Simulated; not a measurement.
## InSe: 7 runs along one coordinate

System: InSe (8 atoms in the cell).
Method: DFT PBEsol, scalar-relativistic, plane waves, PAW, no spin polarisation.

The 7 runs differ only in the geometry, by a shift of atoms along one path in a fixed cell. The shift s is measured from run 4: Se6 moves along the Cartesian direction (0.00, 0.00, 1.00), and In1, In2, In3, In4, Se5, Se7 and Se8 with it in fixed proportion. The structure derives from an entry of the Crystallography Open Database.

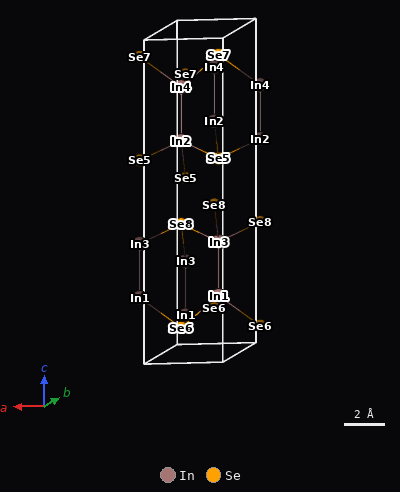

Figure 1. The structure of run 4 (ball-and-stick view of the cell of the calculation, seen at an oblique angle; neighbours outside the cell are drawn fainter; atoms are numbered from 1 in the order of the input).

**Input of run 4**
```yaml
crystal:
  lattice:
    - [4.0058502099, 0.0, 0.0]
    - [-2.002925105, 3.4691680455, 0.0]
    - [0.0, 0.0, 17.0021652134]
  atoms:
    - { symbol: In, position: [0.3333333333, 0.6666666667, 0.1667329675] }
    - { symbol: In, position: [0.6666666667, 0.3333333333, 0.6667329675] }
    - { symbol: In, position: [0.3333333333, 0.6666666667, 0.3332670325] }
    - { symbol: In, position: [0.6666666667, 0.3333333333, 0.8332670325] }
    - { symbol: Se, position: [0.3333333333, 0.6666666667, 0.5901875682] }
    - { symbol: Se, position: [0.6666666667, 0.3333333333, 0.0901875682] }
    - { symbol: Se, position: [0.3333333333, 0.6666666667, 0.9098124318] }
    - { symbol: Se, position: [0.6666666667, 0.3333333333, 0.4098124318] }
basis:
  ecutwfc: 420
kpoints:
  mp_grid: { grid: [12, 12, 2] }
hamiltonian:
  xc: pbesol
scf:
  occupations: { method: gaussian, width: 0.05 }
output:
  forces: true
  stress: true
  eigenvalues: true
```

Command:
```bash
dft run input.yaml --threads 2 --pin off --max-ram 5120MiB --backend cpu --events-out ev --progress --plain --runs-dir out
```

Run 5 differs from it as follows:
```diff
-    - { symbol: In, position: [0.3333333333, 0.6666666667, 0.1667329675] }
-    - { symbol: In, position: [0.6666666667, 0.3333333333, 0.6667329675] }
-    - { symbol: In, position: [0.3333333333, 0.6666666667, 0.3332670325] }
-    - { symbol: In, position: [0.6666666667, 0.3333333333, 0.8332670325] }
-    - { symbol: Se, position: [0.3333333333, 0.6666666667, 0.5901875682] }
-    - { symbol: Se, position: [0.6666666667, 0.3333333333, 0.0901875682] }
-    - { symbol: Se, position: [0.3333333333, 0.6666666667, 0.9098124318] }
-    - { symbol: Se, position: [0.6666666667, 0.3333333333, 0.4098124318] }
+    - { symbol: In, position: [0.3333333333, 0.6666666667, 0.1715697283] }
+    - { symbol: In, position: [0.6666666667, 0.3333333333, 0.6715697283] }
+    - { symbol: In, position: [0.3333333333, 0.6666666667, 0.3284302717] }
+    - { symbol: In, position: [0.6666666667, 0.3333333333, 0.8284302717] }
+    - { symbol: Se, position: [0.3333333333, 0.6666666667, 0.5990099739] }
+    - { symbol: Se, position: [0.6666666667, 0.3333333333, 0.0990099739] }
+    - { symbol: Se, position: [0.3333333333, 0.6666666667, 0.9009900261] }
+    - { symbol: Se, position: [0.6666666667, 0.3333333333, 0.4009900261] }
```

**Results, with one run withheld**

```tsv
run	shift s of Se6 (Å)	free energy per atom, from the lowest run given (meV)	pressure (GPa)	gap on the mesh (eV)	force along the path (eV/Å)
1	−0.1500	39.03	−2.37	0.25	3.152
2	−0.1000	21.44	−1.91	0.31	2.468
3	−0.0500	8.29	−1.37	0.36	1.727
4	0.0000	0.00	−0.73	0.39	0.911
5	0.1500	?	?	?	?
6	0.2000	28.08	2.77	0.55	−3.543
7	0.2250	40.31	3.32	0.57	−4.292
```

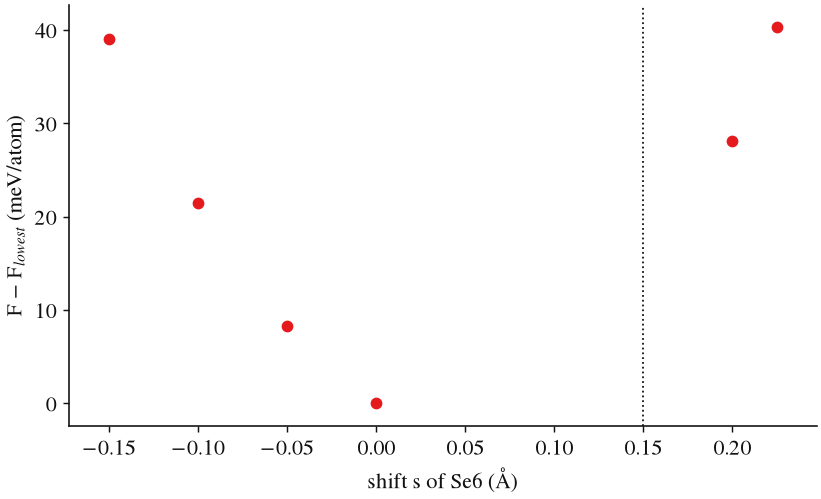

Figure 2. Free energy per atom of the runs given; the dotted line marks run 5.

What should run 5 give?

A cubic polynomial in the coordinate, fitted to the 6 runs given, misses them by at most 0.15 meV per atom. With x = s − 0.0208, it reads F = −2.0528 − 68.916 x + 1161 x² + 929.18 x³ (meV per atom). At run 5 it gives 10.43 meV per atom, and the run itself gives 10.24. The slope of the fit gives a force −dF/ds of −2.221 eV/Å along the path (summed over the atoms that move), and the printed forces give −2.199 eV/Å. The fit has its minimum at s = 0.0495 Å. The gap on the mesh goes, without turning, from 0.25 eV in run 1 to 0.57 eV in run 7; run 5 has 0.51 eV. These are gaps of this functional on this mesh, which can miss the band edges; they aren't the measured gap.

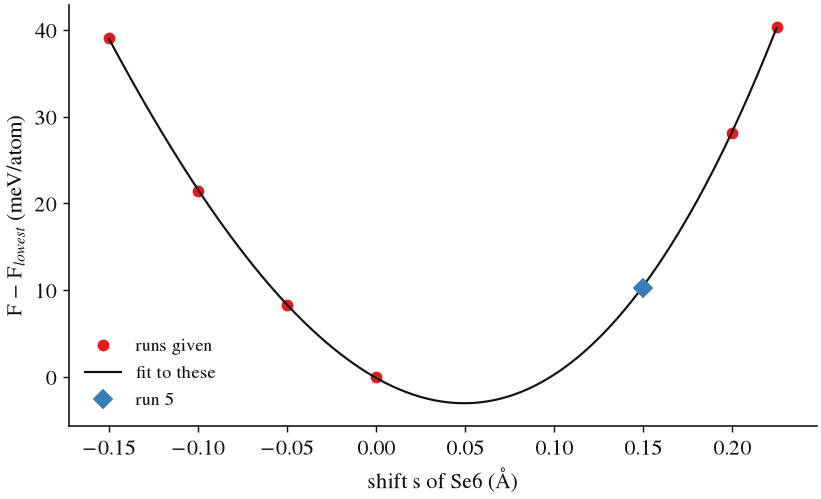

Figure 3. The fit and the withheld run.

**Output, shortened to warnings, some set-up lines, iterations and results (run 5)**
```
Basis set: ecut = 420 eV, 4641 PW (Γ), exchange–correlation on 54×54×240 points (8 copies of the dense FFT grid, shifted against one another)
Symmetry: 24 space group operations
k-points: 38 of 288
Initial density: superposition of atomic densities (neutral atoms: chi_scale 0, normalization atom), corrected by the library's trained network
[...]
SCF iter   1: F=—  HF=-43802.234896 eV  |F-HF|=—  |Δ(HF+E_count)|=         —  Δρ=4.35e-3  dr2=8.51e-2  ethr=1.77e-3  ⟨swp⟩=6.2  Hψ=10561  notcnv=0  defer=8
SCF iter   2: F=—  HF=-43802.214461 eV  |F-HF|=—  |Δ(HF+E_count)|=   2.04e-2  Δρ=1.48e-3  dr2=5.49e-3  ethr=7.34e-5  ⟨swp⟩=2.5  Hψ=4075  notcnv=0  defer=276
SCF iter   3: F=—  HF=-43802.213705 eV  |F-HF|=—  |Δ(HF+E_count)|=   7.56e-4  Δρ=6.22e-4  dr2=1.12e-3  ethr=4.73e-6  ⟨swp⟩=2.3  Hψ=4170  notcnv=0  defer=162
SCF iter   4: F=—  HF=-43802.213820 eV  |F-HF|=—  |Δ(HF+E_count)|=   1.15e-4  Δρ=1.92e-4  dr2=1.05e-4  ethr=9.64e-7  ⟨swp⟩=2.0  Hψ=3008  notcnv=0  defer=162
SCF iter   5: F=—  HF=-43802.213880 eV  |F-HF|=—  |Δ(HF+E_count)|=   6.01e-5  Δρ=4.51e-5  dr2=6.15e-6  ethr=9.09e-8  ⟨swp⟩=2.0  Hψ=4588  notcnv=0  defer=162
SCF iter   6: F=—  HF=-43802.213923 eV  |F-HF|=—  |Δ(HF+E_count)|=   4.24e-5  Δρ=1.86e-5  dr2=9.02e-7  ethr=5.30e-9  ⟨swp⟩=2.0  Hψ=4588  notcnv=0  defer=162
SCF iter   7: F=-43802.213924 eV  HF=-43802.213924 eV  |F-HF|=1.45e-7  |Δ(HF+E_count)|=   1.36e-6  Δρ=4.87e-6  dr2=6.94e-8  ethr=8.62e-11  ⟨swp⟩=8.1  Hψ=11599  notcnv=0
SCF 1 converged in 7 iterations: F = -43802.213924 eV  dr2 = 6.94e-8
SCF converged after 7 iterations
Free energy (F): -43802.213924 eV
Harris-Foulkes:  -43802.213924 eV  (|F-HF|=1.45e-7)
Internal energy: -43802.213924 eV  (E = F + TS)
E sigma→0 (E₀):  -43802.213924 eV
Fermi energy:    7.208165 eV
--- Per-component energies (eV) ---
  E_band       = -1862.230927
  E_kinetic    = 1449.822281
  E_local      = -16172.068363  (includes V_loc(G=0)·N_el)
  E_nonlocal   = -897.227016
  E_hartree    = 7444.872134
  E_xc         = -1267.526899
  E_vxc        = -792.228877  (∫ρ·V_xc dr)
  E_paw        = -23807.791394  (= ΣΔE_a)
  E_vpaw       = -340.279667  (= ΣTr[D̂ρ^β])
  E_aug_tail   = -0.002305  (compensation charges beyond the density's cutoff)
  E_ewald      = -10557.269775
  E_core_change = 4.977412  (= ΣΔE_core)
  E_smearing   = -0.000000  (= −TS)
  E_closure    = 0.000000  (closes the sum)
  Σ components = -43802.213924   (vs F -43802.213924, Δ=0.00e0)
--- Forces (eV/Å), atoms counted from 1 ---
  atom   1  In    -0.00000000     0.00000000    -0.38349445
  atom   2  In     0.00000000    -0.00000000    -0.38349445
  atom   3  In    -0.00000000     0.00000000     0.38349445
  atom   4  In     0.00000000    -0.00000000     0.38349445
  atom   5  Se    -0.00000000     0.00000000    -0.33942416
  atom   6  Se     0.00000000    -0.00000000    -0.33942416
  atom   7  Se    -0.00000000     0.00000000     0.33942416
  atom   8  Se     0.00000000    -0.00000000     0.33942416
  max |Σ_I F_I| component: 1.67e-16 eV/Å
--- Stress (GPa, compression-positive) ---
        0.866059      -0.000000       0.000000
        0.000000       0.866059       0.000000
        0.000000       0.000000       3.481947
  P = ⅓ Tr σ = 1.7380 GPa (17.380 kbar)
```

Time and hardware: 7 timed runs behind this (PBEsol single point; inputs of 8 atoms) took 10 to 13 s of wall time each (median 11 s), on 2 threads of Intel Xeon Platinum 8375C (Ice Lake). The hosts were shared with other jobs. The program was a development build.
